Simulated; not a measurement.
# Mending a single-point calculation on SnTe

System: SnTe (Fm-3m, 2 atoms in the cell).
Method of the first run: DFT, PBE, plane waves, PAW, no spin polarisation.

The structure derives from an entry of the Crystallography Open Database. Some settings of this run were made unusual or wrong on purpose. The geometry comes from this level: r2SCAN. Text and figures count atoms from 1; the logs count them from 0 in places.

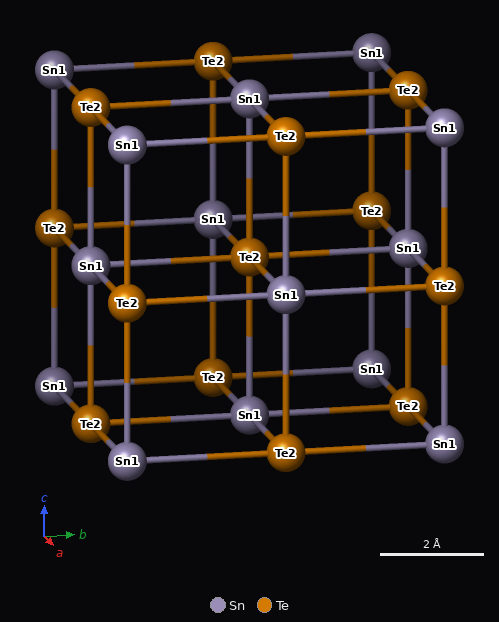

**Figure 1.** The input geometry (ball-and-stick view of the cell 4 times as large as that of the calculation, set on its symmetry axes, seen slightly off an axis; atoms are numbered from 1 in the order of the input). Near neighbours in the crystal (not all of them lie inside the picture): Sn has 6 Te at 3.19 Å; Te has 6 Sn at 3.19 Å.

Input file, the first run:
```yaml
crystal:
  lattice:
    - [0.0, 3.189354573, 3.189354573]
    - [3.189354573, 0.0, 3.189354573]
    - [3.189354573, 3.189354573, 0.0]
  atoms:
    - { symbol: Sn, position: [0.0, 0.0, 0.0] }
    - { symbol: Te, position: [0.5, 0.5, 0.5] }
kpoints:
  mp_grid: { grid: [2, 4, 6] }
hamiltonian:
  xc: pbe
scf:
  occupations: { method: fermi_dirac, width: 0.02 }
  n_extra_bands: 4
output:
  forces: true
  stress: true
  eigenvalues: true
```

Command:
```bash
dft run input.yaml --threads 4 --pin off --max-ram 3686MiB --backend cpu --events-out ev --progress --plain --runs-dir out
```

Hardware: 4 threads of Arm Neoverse N1, 90 GiB of memory available, shared host.

Output, shortened to warnings, some set-up lines, iterations and results (the first run):
```
Warning: crystal.symmetry: narrowed to the stabiliser of the k-point mesh — unitary ops 48 → 4; excluded 44 operations that carry a point of the 2×4×6 mesh (shift [0, 0, 0]) off the mesh (the run samples exactly the mesh kpoints.mp_grid names, as under crystal.symmetry.detect: false, and its converged state has the mesh's symmetry, not the crystal's; ε∞, the Born charges and the force constants …
Basis set: ecut = 420 eV, 1243 PW (Γ), exchange–correlation on 64×64×64 points (8 copies of the dense FFT grid, shifted against one another)
Symmetry: 4 space group operations
k-points: 21 of 48
Initial density: superposition of atomic densities (neutral atoms: chi_scale 0, normalization atom), corrected by the library's trained network
[...]
SCF iter   1: F=—  HF=-13004.586994 eV  |F-HF|=—  |Δ(HF+E_count)|=         —  Δρ=2.00e-3  dr2=5.15e-3  ethr=1.77e-3  ⟨swp⟩=6.3  Hψ=2122  notcnv=0
SCF iter   2: F=—  HF=-13004.584197 eV  |F-HF|=—  |Δ(HF+E_count)|=   2.80e-3  Δρ=8.55e-4  dr2=7.86e-4  ethr=1.72e-5  ⟨swp⟩=2.1  Hψ=869  notcnv=0
SCF iter   3: F=—  HF=-13004.584136 eV  |F-HF|=—  |Δ(HF+E_count)|=   6.10e-5  Δρ=6.11e-4  dr2=3.00e-4  ethr=2.62e-6  ⟨swp⟩=2.1  Hψ=708  notcnv=0
SCF iter   4: F=—  HF=-13004.584102 eV  |F-HF|=—  |Δ(HF+E_count)|=   3.42e-5  Δρ=2.13e-4  dr2=7.48e-5  ethr=9.98e-7  ⟨swp⟩=2.8  Hψ=740  notcnv=0
SCF iter   5: F=—  HF=-13004.584080 eV  |F-HF|=—  |Δ(HF+E_count)|=   2.15e-5  Δρ=8.09e-5  dr2=4.45e-6  ethr=2.49e-7  ⟨swp⟩=2.0  Hψ=610  notcnv=0
SCF iter   6: F=—  HF=-13004.584082 eV  |F-HF|=—  |Δ(HF+E_count)|=   2.15e-6  Δρ=2.74e-5  dr2=9.37e-7  ethr=1.48e-8  ⟨swp⟩=2.0  Hψ=610  notcnv=0
SCF iter   7: F=-13004.584082 eV  HF=-13004.584082 eV  |F-HF|=7.81e-8  |Δ(HF+E_count)|=   3.07e-9  Δρ=8.66e-6  dr2=5.26e-8  ethr=3.33e-10  ⟨swp⟩=5.0  Hψ=2172  notcnv=0
SCF 1 converged in 7 iterations: F = -13004.584082 eV  dr2 = 5.26e-8
SCF converged after 7 iterations
Free energy (F): -13004.584082 eV
Harris-Foulkes:  -13004.584082 eV  (|F-HF|=7.81e-8)
Internal energy: -13004.579549 eV  (E = F + TS)
E sigma→0 (E₀):  -13004.581815 eV
Entropy (-TS):   -0.004534 eV (-2.267 meV/atom)
Fermi energy:    9.170646 eV
--- Per-component energies (eV) ---
  E_band       = -367.127704
  E_kinetic    = 365.466028
  E_local      = -2208.910677  (includes V_loc(G=0)·N_el)
  E_nonlocal   = -343.083093
  E_hartree    = 1375.032378
  E_xc         = -507.326711
  E_vxc        = -200.405980  (∫ρ·V_xc dr)
  E_paw        = -8795.585729  (= ΣΔE_a)
  E_vpaw       = -730.264957  (= ΣTr[D̂ρ^β])
  E_aug_tail   = -0.000203  (compensation charges beyond the density's cutoff)
  E_ewald      = -2890.171541
  E_smearing   = -0.004534  (= −TS)
  E_closure    = -0.000000  (closes the sum)
  Σ components = -13004.584082   (vs F -13004.584082, Δ=0.00e0)
--- Forces (eV/Å), atoms counted from 1 ---
  atom   1  Sn     0.00000000     0.00000000     0.00000000
  atom   2  Te     0.00000000    -0.00000000    -0.00000000
  max |Σ_I F_I| component: 5.52e-30 eV/Å
--- Stress (GPa, compression-positive) ---
        0.010801      -0.002466       0.002466
       -0.002466       1.625062       1.949578
        0.002466       1.949578       1.625062
  P = ⅓ Tr σ = 1.0870 GPa (10.870 kbar)
```

**What went wrong, and how is the input to be mended?**

Some settings of this run were drawn to be unusual or wrong. It converged; results that depend on the unusual settings are not reference values. The program warns: the k-point mesh lowers the symmetry that the run can use.

A run of the same system that converges differs from this input as follows (lines with − go, lines with + come):
```diff
-  mp_grid: { grid: [2, 4, 6] }
+  mp_grid: { grid: [6, 6, 6] }
```

Output, shortened to warnings, some set-up lines, iterations and results (the second run):
```
Basis set: ecut = 420 eV, 1243 PW (Γ), exchange–correlation on 64×64×64 points (8 copies of the dense FFT grid, shifted against one another)
Symmetry: 48 space group operations
k-points: 16 of 216
Initial density: superposition of atomic densities (neutral atoms: chi_scale 0, normalization atom), corrected by the library's trained network
[...]
SCF iter   1: F=—  HF=-13004.745689 eV  |F-HF|=—  |Δ(HF+E_count)|=         —  Δρ=5.71e-4  dr2=2.04e-4  ethr=1.77e-3  ⟨swp⟩=7.0  Hψ=1642  notcnv=0
SCF iter   2: F=—  HF=-13004.744159 eV  |F-HF|=—  |Δ(HF+E_count)|=   1.53e-3  Δρ=4.08e-4  dr2=1.11e-4  ethr=6.81e-7  ⟨swp⟩=3.2  Hψ=788  notcnv=0
SCF iter   3: F=—  HF=-13004.744192 eV  |F-HF|=—  |Δ(HF+E_count)|=   3.24e-5  Δρ=2.34e-4  dr2=4.45e-5  ethr=3.69e-7  ⟨swp⟩=2.5  Hψ=457  notcnv=0
SCF iter   4: F=—  HF=-13004.744226 eV  |F-HF|=—  |Δ(HF+E_count)|=   3.43e-5  Δρ=7.99e-5  dr2=3.77e-6  ethr=1.48e-7  ⟨swp⟩=2.0  Hψ=465  notcnv=0
SCF iter   5: F=—  HF=-13004.744225 eV  |F-HF|=—  |Δ(HF+E_count)|=   9.28e-7  Δρ=2.85e-5  dr2=5.18e-7  ethr=1.26e-8  ⟨swp⟩=2.0  Hψ=529  notcnv=0
SCF iter   6: F=-13004.744225 eV  HF=-13004.744225 eV  |F-HF|=1.89e-8  |Δ(HF+E_count)|=   2.54e-7  Δρ=1.17e-5  dr2=8.62e-8  ethr=3.33e-10  ⟨swp⟩=3.4  Hψ=1340  notcnv=0
SCF 1 converged in 6 iterations: F = -13004.744225 eV  dr2 = 8.62e-8
SCF converged after 6 iterations
Free energy (F): -13004.744225 eV
Harris-Foulkes:  -13004.744225 eV  (|F-HF|=1.89e-8)
Internal energy: -13004.743210 eV  (E = F + TS)
E sigma→0 (E₀):  -13004.743718 eV
Entropy (-TS):   -0.001015 eV (-0.507 meV/atom)
Fermi energy:    9.171359 eV
--- Per-component energies (eV) ---
  E_band       = -367.458740
  E_kinetic    = 365.246616
  E_local      = -2208.666544  (includes V_loc(G=0)·N_el)
  E_nonlocal   = -343.109327
  E_hartree    = 1374.776601
  E_xc         = -507.359338
  E_vxc        = -200.437092  (∫ρ·V_xc dr)
  E_paw        = -8795.459474  (= ΣΔE_a)
  E_vpaw       = -730.063191  (= ΣTr[D̂ρ^β])
  E_aug_tail   = -0.000203  (compensation charges beyond the density's cutoff)
  E_ewald      = -2890.171541
  E_smearing   = -0.001015  (= −TS)
  E_closure    = -0.000000  (closes the sum)
  Σ components = -13004.744225   (vs F -13004.744225, Δ=0.00e0)
--- Forces (eV/Å), atoms counted from 1 ---
  atom   1  Sn    -0.00000000     0.00000000     0.00000000
  atom   2  Te     0.00000000    -0.00000000     0.00000000
  max |Σ_I F_I| component: 3.70e-29 eV/Å
--- Stress (GPa, compression-positive) ---
        0.620551       0.000000       0.000000
        0.000000       0.620551       0.000000
       -0.000000       0.000000       0.620551
  P = ⅓ Tr σ = 0.6206 GPa (6.206 kbar)
```

The two runs side by side:

```csv
quantity,the first run,the second run
outcome,converged,converged
free energy per atom (eV),−6502.2920,−6502.3721
"energy per atom, smearing taken to zero (eV)",−6502.2909,−6502.3719
pressure (GPa),1.09,0.62
largest force (eV/Å),0.000,0.000
SCF iterations,7,6
irreducible k-points,21,16
plane waves at Γ,1243,1243
wall time (shared host),1.2 s,0.98 s
```

The free energy of the second run is 80.1 meV per atom lower, which measures how much it depends on this numerical setting. The pressure goes from 1.09 to 0.62 GPa. The SCF takes 6 iterations against 7. The irreducible k-points go from 21 to 16.
